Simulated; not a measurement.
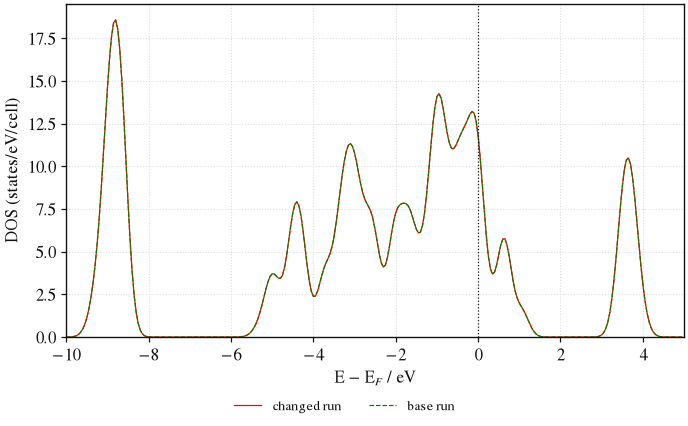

Densities of states of two runs on Ba2CoWO6, space group Fm-3m (No. 225), 10 atoms in the cell, cell charge +2 e, each from its own Fermi level, built from the levels of each run's k mesh with Gaussians 0.4 eV wide, which blur the band edges.

Input of the base run:

```
crystal:
  lattice:
    - [0.0, 4.11167, 4.11167]
    - [4.11167, 0.0, 4.11167]
    - [4.11167, 4.11167, 0.0]
  atoms:
    - { symbol: Ba, position: [0.25, 0.25, 0.25] }
    - { symbol: Ba, position: [0.75, 0.75, 0.75] }
    - { symbol: Co, position: [0.0, 0.0, 0.0] }
    - { symbol: O, position: [0.7375, 0.2625, 0.2625] }
    - { symbol: O, position: [0.2625, 0.7375, 0.2625] }
    - { symbol: O, position: [0.2625, 0.7375, 0.7375] }
    - { symbol: O, position: [0.7375, 0.2625, 0.7375] }
    - { symbol: O, position: [0.2625, 0.2625, 0.7375] }
    - { symbol: O, position: [0.7375, 0.7375, 0.2625] }
    - { symbol: W, position: [0.5, 0.5, 0.5] }
  symmetry: { tolerance: 0.0003 }
kpoints:
  mp_grid: { grid: [4, 4, 4], shift: [0, 0, 0] }
magnetization:
  spin_polarized: false
scf:
  occupations: { method: fermi_dirac, width: 0.0152 }
hamiltonian:
  pseudopotentials: { kind: paw }
  xc: pbe
total_charge: 2
basis:
  ecutwfc: 420
output:
  forces: true
  stress: true
  eigenvalues: true
```

Command:
```bash
dft run input.yaml --threads 1 --pin off --max-ram 2560MiB --backend cpu --events-out ev --progress --plain --runs-dir out
```

The second run changes scf.mixing.preconditioner from the default to ldos and scf.algorithm from the default to density_mixing.

> What do the changes do to the electronic structure?

Almost nothing at this scale: the two curves lie nearly on top of each other. Both runs have no gap on their mesh. The free energy is unchanged within 0.1 meV an atom.

On the base run: The run has no spin polarisation, so a magnetic state may lie lower. The atoms aren't at rest in this cell (largest force 0.9 eV/Å), so the relaxed material can differ. The cell carries a charge of +2 e on a uniform background. Spin-orbit coupling is left out, which matters for W.

Timing: of two timed runs behind this (inputs of 10 atoms), the shorter needed 7.8 s of wall time and the longer 8.1 s, on one thread of Arm Neoverse V1. The hosts were shared with other jobs. The program was a development build.
